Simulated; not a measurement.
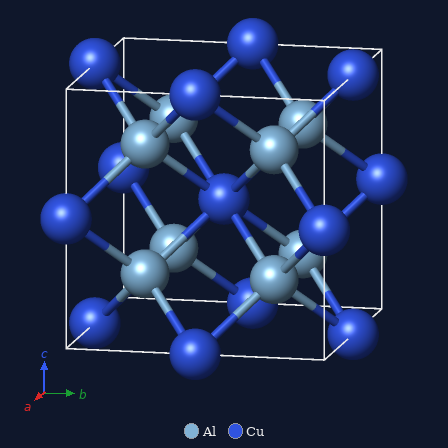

System: Al₂Cu, space group Fm-3m (No. 225). The picture shows the cell.

Starting cell:
```xyz
12
Lattice="0.0000 0.0000 -5.7825 4.0893 -4.0893 0.0000 -4.0893 -4.0893 0.0000" Properties=species:S:1:pos:R:3 pbc="T T T"
Al    2.0446   -4.0893   -1.4456
Al    0.0000   -2.0446   -4.3368
Al   -2.0446   -4.0893   -1.4456
Al    0.0000   -6.1339   -4.3368
Al    0.0000   -2.0446   -1.4456
Al    2.0446   -4.0893   -4.3368
Al    0.0000   -6.1339   -1.4456
Al   -2.0446   -4.0893   -4.3368
Cu    0.0000    0.0000   -2.8912
Cu    2.0446   -2.0446    0.0000
Cu    0.0000   -4.0893   -2.8912
Cu   -2.0446   -2.0446    0.0000
```

Calculation: one atom of a crystal moved along a line, all else fixed, by plane-wave density functional theory with PAW datasets, free energies less that of the undisturbed cell; scalar-relativistic. Level: PBE, no spin polarisation.

wave cutoff 420 eV; k mesh 8×8×8; occupations Gaussian; smearing width 0.15 eV; k shift (0, 0, 0) (mesh steps); start relaxed; moved atom 9; direction (0, 0, 1) (Cartesian unit vector).

What does the calculation give for the energy change and force along the direction (sum over moved atoms) against displacement? The displacement takes the values −0.60, −0.36, 0.00, 0.48 Å.

The energy rises on both sides of the starting structure, which is therefore the lowest of these points. The energy change is 1.40 eV/cell at displacement −0.60 Å and 0.92 eV/cell at 0.48 Å; the lowest computed point is at displacement 0.00 Å (0.00 eV/cell). The force along the direction (sum over moved atoms) falls from 4.34 eV/Å at displacement −0.60 Å to −3.67 eV/Å at 0.48 Å, and changes sign near 0.00 Å.

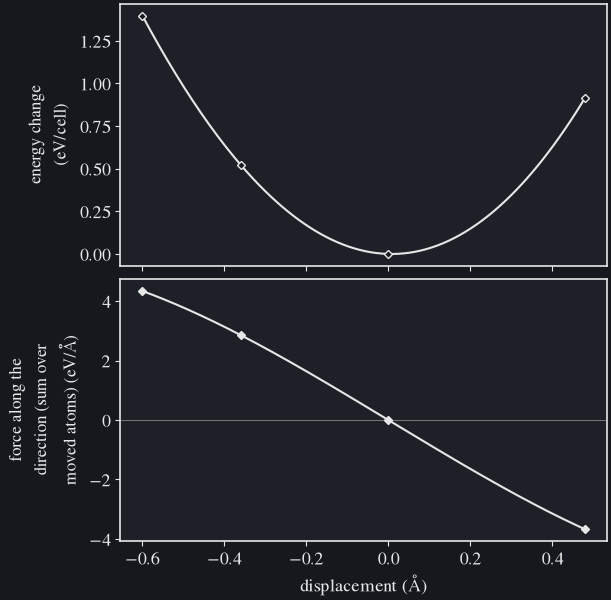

Cost: 4 of the runs behind this (PBE single point; inputs of 12 atoms) took 60 to 73 s of wall time each, on one thread of Intel Xeon Platinum 8259CL (Skylake/Cascade Lake). Launch command: `dft run input.yaml --threads 1 --pin off --max-ram 2560MiB --backend cpu --events-out ev --progress --plain --runs-dir out`. The hosts were shared, and the program was a development build.
